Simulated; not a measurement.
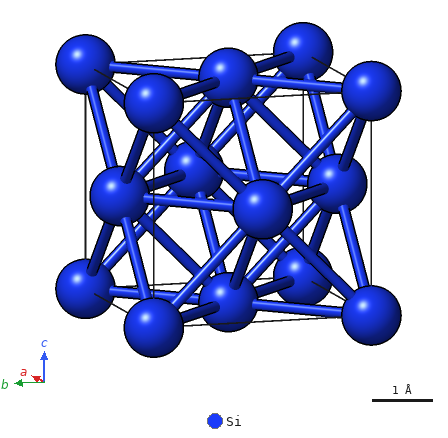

Shown here is a ball-and-stick view of the crystal, taken from a general direction. The parallelepiped is the conventional unit cell.

Si, space group Fm-3m (No. 225), a = 3.82 Å, b = 3.82 Å, c = 3.82 Å, α = 90.00°, β = 90.00°, γ = 90.00°.

Method used: unnamed code, DFT r2SCAN, scalar-relativistic, plane waves, PAW. It ran with an energy cutoff of 500 eV, k-points about 0.12 Å⁻¹ apart, Gaussian smearing of 0.15 eV, no spin polarisation.

How large a gap does the method give, if there is one?

Answer. No gap: in this calculation bands cross the Fermi level.

Which way would the volume go on relaxing?

Answer. The computed pressure is -1.0 GPa (stretched: it would shrink).

It goes back to a structure listed in the Materials Project. Earlier steps of the study may have refined or changed the cell and positions. It went into a calculation with the program.

Timing: the r2SCAN single point behind this took 2.7 s on one thread (processor not recorded). The command was `dft run input.yaml --threads 1 --pin off --max-ram 1228MiB --backend cpu --events-out ev --progress --plain --runs-dir out`. The program was a development build.
